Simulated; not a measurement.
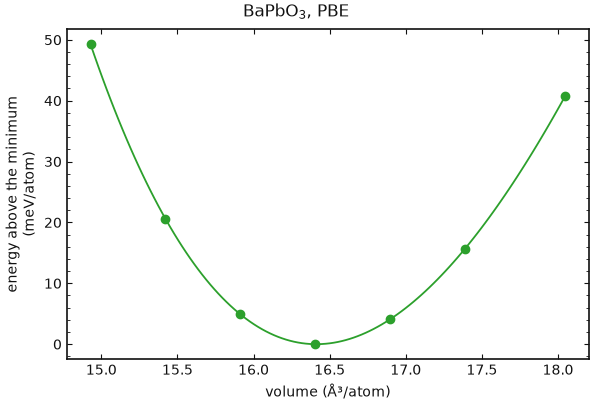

The figure shows the energy above the minimum against volume for BaPbO₃, space group Imma (No. 74).

Starting cell:
```
Ba Pb O
1.0
    -3.05907    4.32595    3.09928
     3.05907   -4.32595    3.09928
     3.05907    4.32595   -3.09928
Ba Pb O
2 2 6
Direct
  0.24209 0.99209 0.25000
  0.75791 0.00791 0.75000
  0.50000 0.50000 0.00000
  0.00000 0.50000 0.50000
  0.20612 0.50000 0.20612
  0.79388 0.00000 0.29388
  0.79388 0.50000 0.79388
  0.20612 0.00000 0.70612
  0.67460 0.42460 0.25000
  0.32540 0.57540 0.75000
```

Method: third-order Birch-Murnaghan fit to density functional energies at scaled volumes of the given relaxed cell, shape and atoms relaxed at each volume (as far as symmetry leaves them free); energies count from the fitted minimum; plane waves with PAW datasets, Γ-centred k mesh. Level: PBE, no spin polarisation.

```csv
setting,value
wave cutoff,420 eV
k mesh,8×8×8
occupations,Gaussian
smearing width,0.01 eV
```

From this curve and the settings, what does the calculation give for the pressure and gap on the k mesh at the same points?

The pressure falls from 11.71 GPa at volume 14.929 Å³/atom to −7.24 GPa at 18.046 Å³/atom, and changes sign near 16.41 Å³/atom. The gap on the k mesh stays open and runs from 0.330 eV at volume 14.929 Å³/atom to 0.111 eV at 18.046 Å³/atom.

```
volume (Å³/atom)  pressure (GPa)  gap on the k mesh (eV)
          14.929           11.71                   0.330
          15.421            7.09                   0.302
          15.913            3.25                   0.262
          16.406            0.04                   0.209
          16.898           -2.64                   0.168
          17.390           -4.86                   0.139
          18.046           -7.24                   0.111
```

Limits of the calculation: a crossing between the sampled k points may be missed.

Wall-clock times with 10 atoms in the input, where recorded: PBE fixed-volume relaxation (6 runs), 2 to 2.9 min each; PBE cell relaxation, 4 min. They ran on 2 threads of Arm Neoverse V1. Launch command: `dft run input.yaml --threads 2 --pin off --max-ram 5120MiB --backend cpu --events-out ev --progress --plain --runs-dir out`. This isn't a like-for-like benchmark. The hosts were shared, and the program was a development build.
